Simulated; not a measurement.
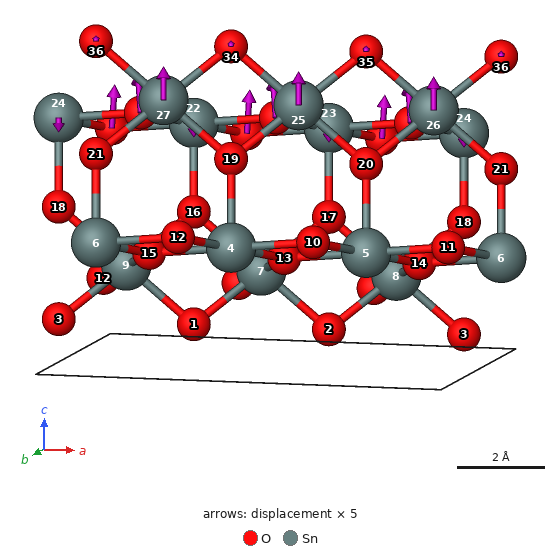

This is a constrained relaxation of a slab of composition SnO2 (cut from the P4_2/mnm phase). The starting structure is drawn; purple arrows show the displacements, magnified 5 times.

Style: ball-and-stick. Shown: the cell of the calculation, outlined in the plane, without the vacuum (origin shifted), from a free direction.

Case: clean slab, lower planes held. The slab is the (1 1 0) face of SnO2. 18 atoms are held fixed.

Theory: DFT PBE+D3(BJ), scalar-relativistic, plane waves, PAW. Settings: plane-wave cutoff 420 eV; k-point mesh 2 × 2 × 1; occupations gaussian; smearing width 0.05 eV; no spin polarisation; dipole correction; atoms relaxed in a fixed cell; force threshold 0.03 eV/Å; at most 70 steps.

**Describe the change and its energy.**

The largest moves, 0.21 Å, are those of O atoms. By element the largest moves are O 0.21 Å, Sn 0.16 Å. The lattice vectors keep their values. Among the contacts that change: O–Sn 2.082 → 2.195 Å, O–Sn 2.082 → 2.002 Å, O–Sn 2.076 → 2.130 Å, O–Sn 2.082 → 2.066 Å. Bond angles that change, for instance: O–Sn–O 180.0° → 165.1°, O–Sn–O 90.0° → 97.5°, Sn–O–Sn 101.7° → 94.7°. After 3 geometry steps the energy has fallen by 1.436 eV per cell of the calculation. The largest force component left free by the constraints goes from 2.7 to 0.026 eV/Å.

A run of the PBE+D3(BJ) relaxation behind this (36 atoms in its input) took 77 s (wall time) on 4 threads of Intel Xeon 6975P-C (Granite Rapids), with a peak memory of 4.8 GiB. Command: `dft run input.yaml --threads 4 --pin off --max-ram 12288MiB --backend cpu --events-out ev --progress --plain --runs-dir out`. The host was shared, and the program was a development build.
